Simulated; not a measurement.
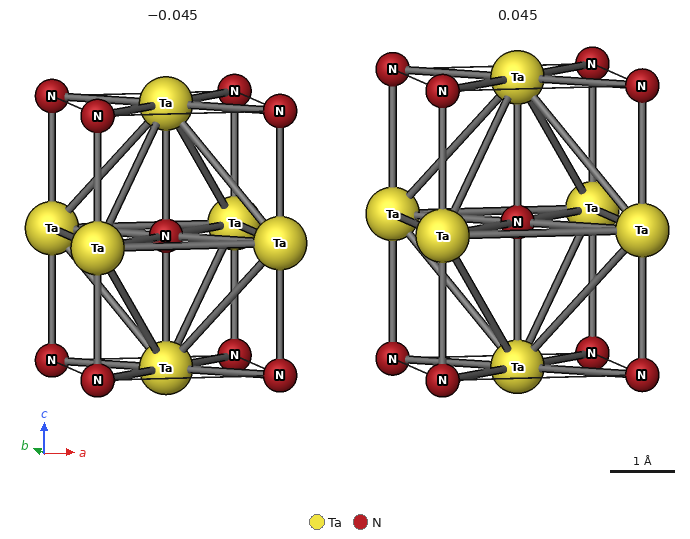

A crystal of TaN (set up in Fm-3m), under equal strain along all axes (cell held, atoms fixed by symmetry), with energies (extrapolated to zero smearing) counted from the relaxed crystal, which is the row at zero; the cubic crystal is set up in a tetragonal cell with a = a(cubic)/√2 and c = a(cubic). The picture shows the first and the last member. The picture is a ball-and-stick view of the cell of the calculation, seen slightly off an axis.

Computed with an electronic-structure code: DFT r2SCAN, scalar-relativistic, plane waves, PAW. (plane-wave cutoff 500 eV; k-point mesh 16 × 16 × 12; occupations gaussian; smearing width 0.1 eV; no spin polarisation)

```
strain  energy (meV/atom)  a (Å)  c (Å)
−0.045             247.68  2.969  4.199
 −0.03                  ?      ?      ?
−0.015              24.70  3.062  4.331
   0.0               0.00  3.109  4.397
 0.015              22.56  3.155  4.462
  0.03              85.60  3.202  4.528
 0.045             183.16  3.249  4.594
```

**Fill in the missing row.**

A parabola through three neighbouring rows (−0.045, −0.015, 0.0) gives, with Lagrange weights, (0.3333)(247.68) + (1.0000)(24.70) + (−0.3333)(0.00) = 107.25 meV/atom. The calculation gives 104.35 meV/atom (a = 3.016 Å, c = 4.265 Å). The estimate is 2.90 meV/atom too high. From the first member to the last: Ta–Ta 2.969 → 3.249 Å, N–Ta 2.099 → 2.297 Å.

The whole series:

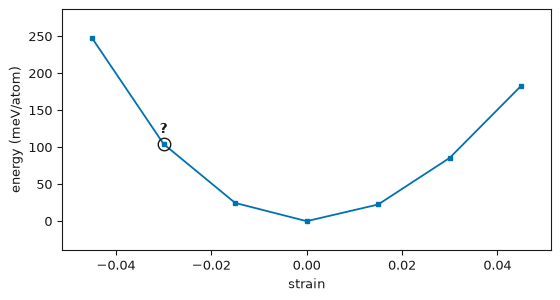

Each member starts from this one structure; whether another phase lies lower wasn't checked.

Time and hardware: 7 of the runs behind this (r2SCAN single point; inputs of 4 atoms) took 17 to 23 s of wall time each (median 21 s), on one thread of Intel Xeon 6975P-C (Granite Rapids). Launch command: `dft run input.yaml --threads 1 --pin off --max-ram 2560MiB --backend cpu --events-out ev --progress --plain --runs-dir out`. The hosts were shared, so the times are rough. The program was a development build.
